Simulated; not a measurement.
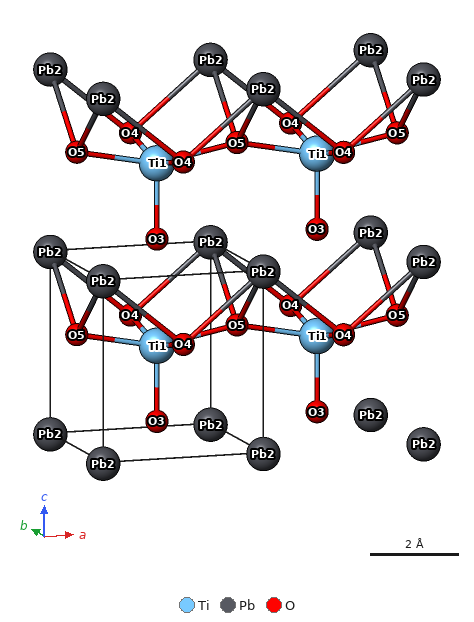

**Figure 1.** The structure (ball-and-stick view of the cell of the calculation, repeated 2 × 1 × 2, seen slightly off an axis; atoms are numbered from 1 in the order of the input). Near neighbours in the crystal (not all of them lie inside the picture): Ti has 5 O at 1.76 to 1.97 Å; Pb has 4 O at 2.50 Å; O has 1 Ti at 1.76 Å; O has 2 Pb at 2.50 Å and 2 Ti at 1.97 Å.

**TiPbO₃: a changed input and its effect**

System: TiPbO₃ (P4mm, 5 atoms in the cell).
Method of run 1: DFT PBEsol, scalar-relativistic, plane waves, PAW, no spin polarisation.

The structure derives from an entry of the Crystallography Open Database. Text and figures count atoms from 1; the logs count them from 0 in places.

### Input file, run 1
```yaml
crystal:
  lattice:
    - [3.8625779677, 0.0, 0.0]
    - [0.0, 3.8625779677, 0.0]
    - [0.0, 0.0, 4.2483593166]
  atoms:
    - { symbol: Ti, position: [0.5, 0.5, 0.5321530181] }
    - { symbol: Pb, position: [0.0, 0.0, -0.0076725752] }
    - { symbol: O, position: [0.5, 0.5, 0.1172606513] }
    - { symbol: O, position: [0.5, 0.0, 0.6197294529] }
    - { symbol: O, position: [0.0, 0.5, 0.6197294529] }
basis:
  ecutwfc: 420
kpoints:
  mp_grid: { grid: [8, 8, 8] }
  band_path:
    path:
      - [0.0, 0.0, 0.0]
      - [0.0, 0.5, 0.0]
      - [0.5, 0.5, 0.0]
      - [0.0, 0.0, 0.5]
      - [0.0, 0.5, 0.5]
      - [0.5, 0.5, 0.5]
    npoints: 1
hamiltonian:
  xc: pbesol
scf:
  occupations: { method: gaussian, width: 0.02 }
  n_extra_bands: 5
output:
  forces: true
  stress: true
  eigenvalues: true
  write_density: true
  write_potential: true
  elf: true
  volumetric_format: npy
```

Command:
```bash
dft run input.yaml --threads 2 --pin off --max-ram 5120MiB --backend cpu --events-out ev --progress --plain --runs-dir out
```

Hardware: 2 threads of Intel Xeon @ 2.50GHz (Skylake/Cascade Lake), 189 GiB of memory available, shared host.

### Output, shortened to warnings, some set-up lines, iterations and results (run 1)
```
Basis set: ecut = 420 eV, 1255 PW (Γ), exchange–correlation on 54×54×60 points (8 copies of the dense FFT grid, shifted against one another)
Symmetry: 8 space group operations
k-points: 75 of 512 (time reversal used)
Initial density: superposition of atomic densities (neutral atoms: chi_scale 0, normalization atom), corrected by the library's trained network
[...]
SCF iter   1: F=—  HF=-15915.632059 eV  |F-HF|=—  |Δ(HF+E_count)|=         —  Δρ=1.76e-2  dr2=1.68e-1  ethr=1.77e-3  ⟨swp⟩=6.7  Hψ=9804  notcnv=0
SCF iter   2: F=—  HF=-15915.595181 eV  |F-HF|=—  |Δ(HF+E_count)|=   3.69e-2  Δρ=4.24e-3  dr2=1.24e-2  ethr=3.83e-4  ⟨swp⟩=2.2  Hψ=3344  notcnv=0  defer=75
SCF iter   3: F=—  HF=-15915.592867 eV  |F-HF|=—  |Δ(HF+E_count)|=   2.31e-3  Δρ=1.17e-3  dr2=6.31e-4  ethr=2.82e-5  ⟨swp⟩=2.1  Hψ=2933  notcnv=0  defer=75
SCF iter   4: F=—  HF=-15915.592834 eV  |F-HF|=—  |Δ(HF+E_count)|=   3.28e-5  Δρ=1.29e-4  dr2=9.25e-6  ethr=1.43e-6  ⟨swp⟩=2.0  Hψ=2617  notcnv=0  defer=75
SCF iter   5: F=—  HF=-15915.592876 eV  |F-HF|=—  |Δ(HF+E_count)|=   4.24e-5  Δρ=3.02e-5  dr2=8.20e-7  ethr=2.10e-8  ⟨swp⟩=2.1  Hψ=2896  notcnv=0  defer=75
SCF iter   6: F=-15915.592877 eV  HF=-15915.592877 eV  |F-HF|=1.07e-8  |Δ(HF+E_count)|=   2.04e-7  Δρ=8.33e-6  dr2=5.85e-8  ethr=2.27e-10  ⟨swp⟩=14.1  Hψ=15566  notcnv=0
SCF 1 converged in 6 iterations: F = -15915.592877 eV  dr2 = 5.85e-8
NSCF: frozen V_eff on 6 k-points
SCF converged after 6 iterations
Free energy (F): -15915.592877 eV
Harris-Foulkes:  -15915.592877 eV  (|F-HF|=1.07e-8)
Internal energy: -15915.592877 eV  (E = F + TS)
E sigma→0 (E₀):  -15915.592877 eV
Fermi energy:    11.128313 eV
--- Per-component energies (eV) ---
  E_band       = -181.582297
  E_kinetic    = 1084.257888
  E_local      = -2712.410151  (includes V_loc(G=0)·N_el)
  E_nonlocal   = 501.766235
  E_hartree    = 1043.097518
  E_xc         = -536.895134
  E_vxc        = -537.935637  (∫ρ·V_xc dr)
  E_paw        = -11729.408016  (= ΣΔE_a)
  E_vpaw       = -603.468163  (= ΣTr[D̂ρ^β])
  E_aug_tail   = 0.007496  (compensation charges beyond the density's cutoff)
  E_ewald      = -3566.316077
  E_core_change = 0.307365  (= ΣΔE_core)
  E_smearing   = -0.000000  (= −TS)
  E_closure    = 0.000000  (closes the sum)
  Σ components = -15915.592877   (vs F -15915.592877, Δ=0.00e0)
--- Forces (eV/Å), atoms counted from 1 ---
  atom   1  Ti    -0.00000000     0.00000000    -0.00068052
  atom   2  Pb    -0.00000000     0.00000000     0.00023430
  atom   3  O     -0.00000000     0.00000000     0.00054656
  atom   4  O      0.00000000     0.00000000    -0.00009671
  atom   5  O      0.00000000     0.00000000    -0.00009671
  max |Σ_I F_I| component: 9.31e-5 eV/Å
--- Stress (GPa, compression-positive) ---
        0.004279       0.000000       0.000000
        0.000000       0.004279       0.000000
        0.000000       0.000000       0.044719
  P = ⅓ Tr σ = 0.0178 GPa (0.178 kbar)
```

For run 2 the input was changed thus:
```diff
-  n_extra_bands: 5
+  n_extra_bands: 10
-  forces: true
-  stress: true
+magnetization:
+  noncollinear: true
+  spin_orbit: true
```

How does run 2 compare with run 1?

Spin–orbit coupling is switched on. The total energies belong to different models, so their difference says nothing on which is more stable or more accurate. The SCF takes 10 iterations against 6. On the same kind of shared host run 2 took about 4.7 times as long. The two runs start from different initial densities, which also moves the count.

### Output, shortened to warnings, some set-up lines, iterations and results (run 2)
```
Basis set: ecut = 420 eV, 1255 PW (Γ)
Symmetry: 8 space group operations + 8 with time reversal
k-points: 75 of 512 (time reversal used)
Initial density: superposition of atomic densities (chi_scale 0.1, normalization cell, long waves kept (reshape's long-wave potential 0.00 eV rms))
[...]
SCF iter   1: F=—  HF=-15953.987005 eV  |F-HF|=—  |Δ(HF+E_count)|=         —  Δρ=5.72e-2  dr2=3.40e0  dr2_m=0.00e0 (ungated)  ethr=3.10e-3  |M|=0.00e0 ∫|m|=0.00e0 μB  …
SCF iter   2: F=—  HF=-15953.498837 eV  |F-HF|=—  |Δ(HF+E_count)|=   4.88e-1  Δρ=3.83e-2  dr2=1.35e0  dr2_m=0.00e0 (ungated)  ethr=3.10e-3  |M|=0.00e0 ∫|m|=0.00e0 μB  …
SCF iter   3: F=—  HF=-15953.241723 eV  |F-HF|=—  |Δ(HF+E_count)|=   2.57e-1  Δρ=2.82e-2  dr2=5.29e-1  dr2_m=0.00e0 (ungated)  ethr=3.06e-3  |M|=0.00e0 ∫|m|=0.00e0 μB  …
SCF iter   4: F=—  HF=-15953.152526 eV  |F-HF|=—  |Δ(HF+E_count)|=   8.92e-2  Δρ=8.12e-3  dr2=3.36e-2  dr2_m=0.00e0 (ungated)  ethr=1.20e-3  |M|=0.00e0 ∫|m|=0.00e0 μB  …
SCF iter   5: F=—  HF=-15953.149615 eV  |F-HF|=—  |Δ(HF+E_count)|=   2.91e-3  Δρ=2.87e-3  dr2=4.86e-3  dr2_m=0.00e0 (ungated)  ethr=7.64e-5  |M|=0.00e0 ∫|m|=0.00e0 μB  …
SCF iter   6: F=—  HF=-15953.149562 eV  |F-HF|=—  |Δ(HF+E_count)|=   5.31e-5  Δρ=1.24e-3  dr2=9.87e-4  dr2_m=0.00e0 (ungated)  ethr=1.10e-5  |M|=0.00e0 ∫|m|=0.00e0 μB  …
SCF iter   7: F=—  HF=-15953.149700 eV  |F-HF|=—  |Δ(HF+E_count)|=   1.38e-4  Δρ=5.11e-4  dr2=2.03e-4  dr2_m=0.00e0 (ungated)  ethr=2.24e-6  |M|=0.00e0 ∫|m|=0.00e0 μB  …
SCF iter   8: F=—  HF=-15953.149696 eV  |F-HF|=—  |Δ(HF+E_count)|=   4.82e-6  Δρ=8.05e-5  dr2=4.62e-6  dr2_m=0.00e0 (ungated)  ethr=4.62e-7  |M|=0.00e0 ∫|m|=0.00e0 μB  …
SCF iter   9: F=—  HF=-15953.149696 eV  |F-HF|=—  |Δ(HF+E_count)|=   7.45e-7  Δρ=2.28e-5  dr2=3.77e-7  dr2_m=0.00e0 (ungated)  ethr=1.05e-8  |M|=0.00e0 ∫|m|=0.00e0 μB  …
SCF iter  10: F=-15953.149696 eV  HF=-15953.149696 eV  |F-HF|=2.45e-8  |Δ(HF+E_count)|=   1.27e-9  Δρ=6.51e-6  dr2=3.57e-8  dr2_m=0.00e0 (ungated)  ethr=2.27e-10  |M|=0.00e0 …
SCF 1 converged in 10 iterations: F = -15953.149696 eV  dr2 = 3.57e-8
NSCF: frozen V_eff on 6 k-points
SCF converged after 10 iterations
Magnetization: |M| = 0.0000 μB,  M = (+0.0000, +0.0000, +0.0000) μB
Absolute magnetization: 0.0000 μB (∫|m|)
  site 0: m = (+0.0000, +0.0000, +0.0000) μB, |m| = 0.0000 μB  (R = 0.73 Å)
  site 1: m = (+0.0000, +0.0000, +0.0000) μB, |m| = 0.0000 μB  (R = 1.03 Å)
  site 2: m = (+0.0000, +0.0000, +0.0000) μB, |m| = 0.0000 μB  (R = 0.73 Å)
  site 3: m = (+0.0000, +0.0000, +0.0000) μB, |m| = 0.0000 μB  (R = 0.81 Å)
  site 4: m = (+0.0000, +0.0000, +0.0000) μB, |m| = 0.0000 μB  (R = 0.81 Å)
Free energy (F): -15953.149696 eV
Harris-Foulkes:  -15953.149696 eV  (|F-HF|=2.45e-8)
Internal energy: -15953.149696 eV  (E = F + TS)
E sigma→0 (E₀):  -15953.149696 eV
Fermi energy:    11.099287 eV
--- Per-component energies (eV) ---
  E_band       = -181.880249
  E_kinetic    = 1084.607460
  E_local      = -2711.331225  (includes V_loc(G=0)·N_el)
  E_nonlocal   = 502.312129
  E_hartree    = 1042.125822
  E_xc         = -536.861458
  E_vxc        = -537.977258  (∫ρ·V_xc dr)
  E_paw        = -11768.014194  (= ΣΔE_a)
  E_vpaw       = -603.751305  (= ΣTr[D̂ρ^β])
  E_aug_tail   = 0.007501  (compensation charges beyond the density's cutoff)
  E_ewald      = -3566.316077
  E_core_change = 0.320346  (= ΣΔE_core)
  E_smearing   = -0.000000  (= −TS)
  E_closure    = -0.000000  (closes the sum)
  Σ components = -15953.149696   (vs F -15953.149696, Δ=0.00e0)
```

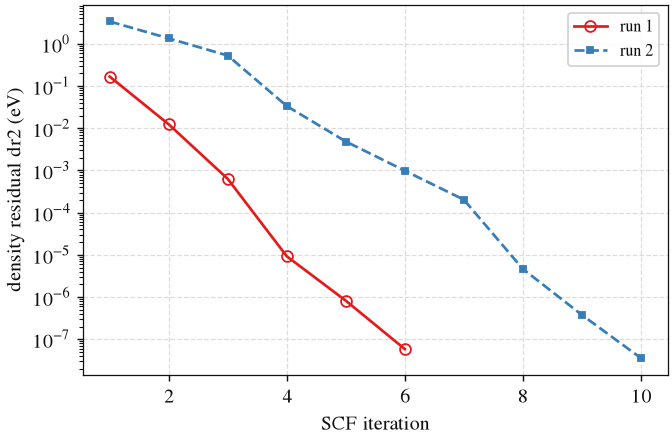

**Figure 2.** Convergence of the two runs: density residual dr2 against the SCF iteration. Run 1 takes 6 iterations in all, and run 2 takes 10.

### The two runs side by side

| quantity | run 1 | run 2 |
| --- | --- | --- |
| outcome | converged | converged |
| free energy per atom (eV) | −3183.1186 | −3190.6299 |
| gap on the mesh (eV) | 1.69 | 1.67 |
| pressure (GPa) | 0.02 | – |
| largest force (eV/Å) | 0.001 | – |
| SCF iterations | 6 | 10 |
| irreducible k-points | 75 | 75 |
| plane waves at Γ | 1255 | 1255 |
| net moment of the cell (μB) | – | 0.00 |
| absolute moment of the cell (μB) | – | 0.00 |
| wall time (shared host) | 13 s | 62 s |

For run 1: Spin–orbit coupling is left out, which matters for Pb.
